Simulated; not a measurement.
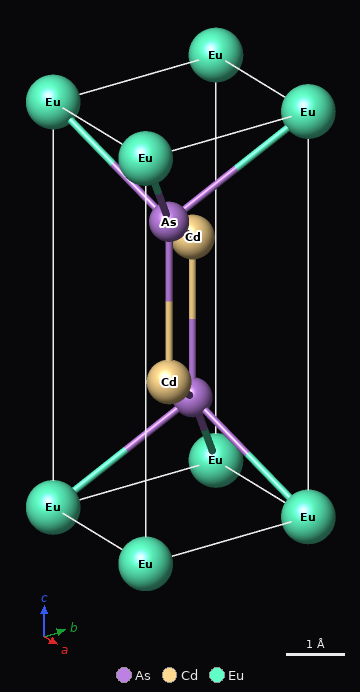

The starting point is a crystal of EuCd$_{2}$As$_{2}$ (built on the EuCd2As2-type type). Style: ball-and-stick. Shown: the cell of the calculation, slightly off an axis.

These are results of DFT PBE, scalar-relativistic, plane waves, PAW, not measurements. Set-up: plane-wave cutoff 420 eV; k-point mesh 8 × 8 × 4; occupations gaussian; smearing width 0.05 eV; collinear spin.

Change: The cell is strained by +0.6 % along [1 2 −3], +0.5 % roughly along [3 1 0], −2.8 % roughly along [1 3 1] (volume −1.7 %) and atoms are displaced by up to 0.10 Å (root mean square over those that move 0.08 Å) relative to the cell: Eu 0.04 Å roughly along [2 3 0]. No relaxation follows.

### What does the calculation give for the changed structure?

The energy rises by 22.4 meV per atom. The pressure goes from 0.0 to 1.5 GPa. The principal stresses (compression positive) are 3.9 GPa roughly along [1 3 1], 0.9 GPa along [0 2 −3], −0.1 GPa roughly along a. The largest force is 0.7 eV/Å, on an As atom. The forces mostly point back along the displacements (cosine −0.81). The absolute magnetisation stays at 7.11 μB per cell. Among the bonded contacts that change: As–Cd 2.748 → 2.601 to 2.871 Å, As–Eu 3.135 → 3.020 to 3.213 Å, As–Cd 2.870 → 2.763 to 2.819 Å. The space group (tolerance 0.01 Å) goes from P-3m1 (No. 164) to P1 (No. 1).

The changed structure in the same view:

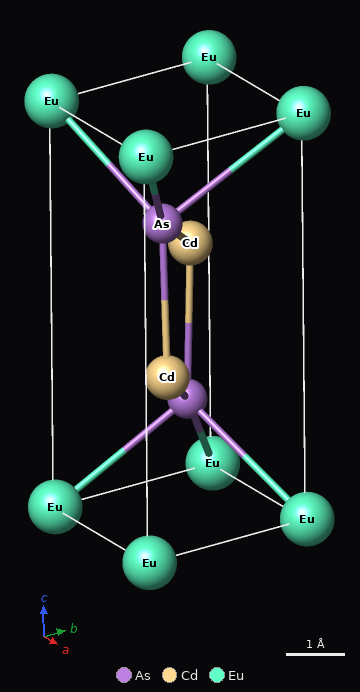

Limits of the set-up: 4f states are treated without a Hubbard U.

Wall times with 5 atoms in the input: PBE cell relaxation, 52 s; PBE single point, 92 s. They ran on 4 threads of Arm Neoverse V2. Launch command: `dft run input.yaml --threads 4 --pin off --max-ram 7168MiB --backend cpu --events-out ev --progress --plain --runs-dir out`. This isn't a like-for-like benchmark. The hosts were shared, and the program was a development build.
